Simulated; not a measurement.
**TlF: densities and their changes**

Space group Pbcm.

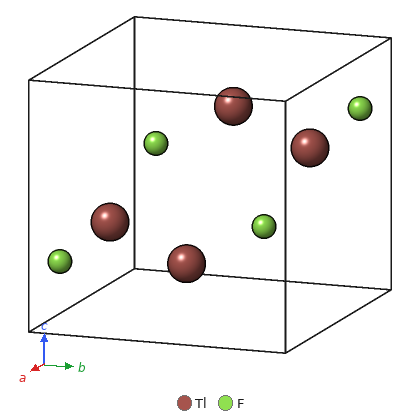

The conventional cell.

```xyz
8
Lattice="6.0956 0.0000 0.0000 0.0000 5.4886 0.0000 0.0000 0.0000 5.1830" Properties=species:S:1:pos:R:3 pbc="T T T"
Tl    1.5544    0.0527    1.2957
Tl    4.5412    5.4359    3.8872
Tl    1.5544    2.6916    3.8872
Tl    4.5412    2.7970    1.2957
F     5.2379    0.3447    1.2957
F     0.8576    5.1439    3.8872
F     5.2379    2.3996    3.8872
F     0.8576    3.0890    1.2957
```

Level of theory: DFT r2SCAN, scalar-relativistic, plane waves, PAW.

Core electrons are frozen (PAW), so the maps are meaningful between the atoms, not at the nuclei.

Part 1: Bonding charge

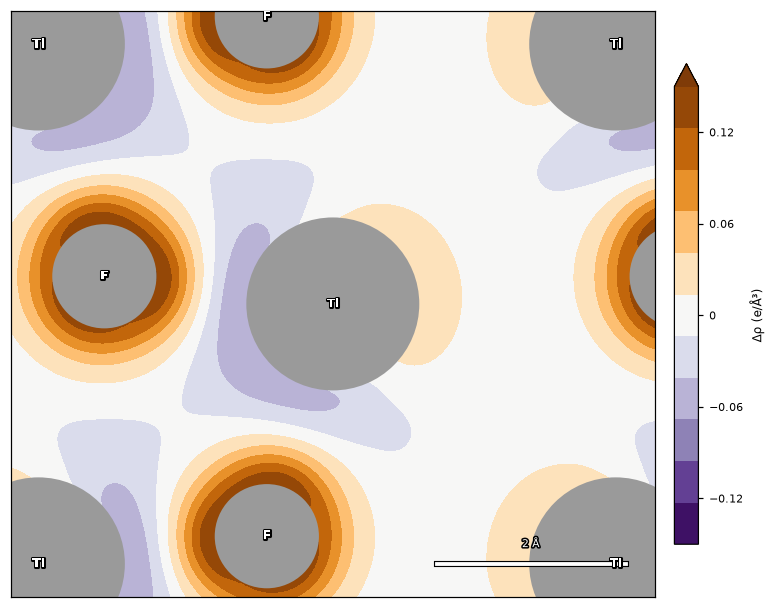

Density of the crystal less the sum of free-atom densities: a map on the (001) plane of the conventional cell, with grey discs over the atomic cores. Cores are masked to 0.9 Å (Tl) and 0.6 Å (F).

Question: Read the map: where is density gained and where lost?

Answer: F–Tl (2.43 Å): Δρ is −0.03 e/Å³ at the midpoint, so little or no bond charge builds up halfway. Over the whole cell, outside the masked cores, the largest gain lies at the edge of the masked core of F, and the largest loss, 0.06 e/Å³, lies 1.0 Å from a thallium nucleus and 1.4 Å from a fluorine one. The rearranged charge, half the integral of |Δρ|, is about 0.23 e an atom. Bader charges: Tl +0.80 and F −0.80 e.

Part 2: Doping

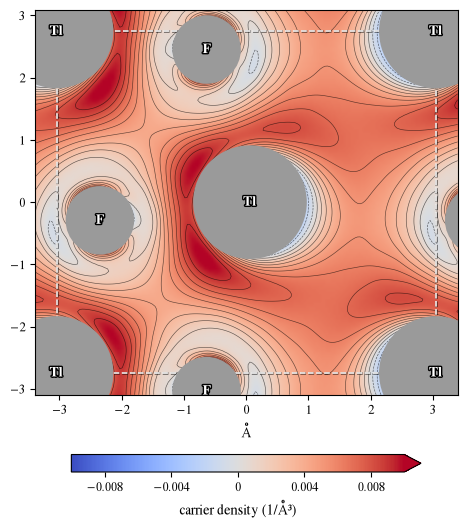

Where the extra electron sits when 0.25 electron is added to the 8-atom cell of the calculation (uniform compensating background, atoms fixed); the change of density for each carrier, counted positive where the carrier is: a map on the (001) plane of the conventional cell, with grey discs over the atomic cores. Cores are masked to 0.9 Å (Tl) and 0.6 Å (F).

Question: Where does the doped charge go?

Answer: Summed over atomic cells sized by the Bader volumes, the added electron divides as Tl about 80 % and F about 20 %; the most favoured element is Tl, which fills 65 % of the volume.
- Over the whole cell, outside the cores, it is densest 1.3 Å from a thallium nucleus.
- The counter-flow of charge adds up to under 0.1 e for each carrier.
- These are shares of the net change, screening included; the states that take the carrier can be more concentrated.

Part 3: Change of volume

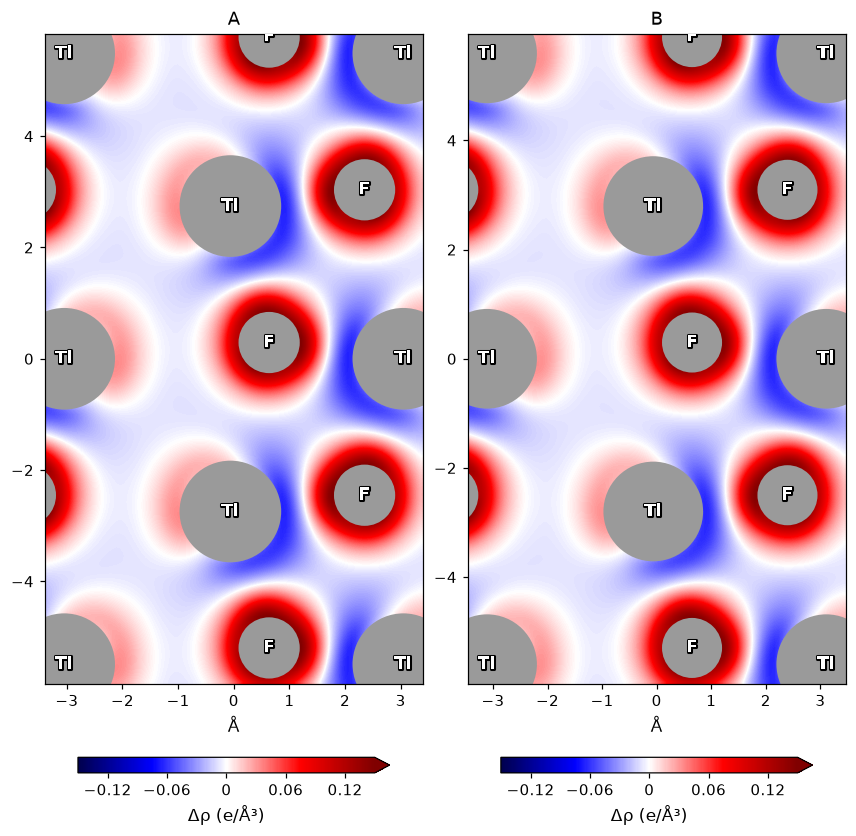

TlF: deformation density on the (001) plane of the conventional cell at two volumes, with the same fractional coordinates and one colour scale. Grey discs cover the cores. Panel B has 106 % of the volume of panel A.

Question: How do bonds, bonding charge and pressure respond to this change of volume?

Answer: From A to B, F–Tl goes from 2.43 to 2.48 Å, and Δρ at its midpoint from −0.032 to −0.030 e/Å³. The pressure is −0.2 GPa in A and −2.3 GPa in B. Bader charges stay at Tl +0.80 and F −0.80 e. The rearranged charge is 0.23 e an atom in A and 0.24 e in B. The scaled cell isn't relaxed: forces reach 0.4 eV/Å.

Part 4: Putting it together

Charge passes from Tl (Pauling electronegativity 1.62) to F (3.98), the direction that the scale predicts; the Bader charges fall short of whole formal charges, as they usually do. The two pressures give a mean stiffness −ΔP/Δln V of about 35 GPa over this range, with the atoms held at their fractional positions.

Run times: 89 s (base cell), 89 s (electron) and 91 s (scaled cell), on 2 threads of Arm Neoverse N1 (shared host).
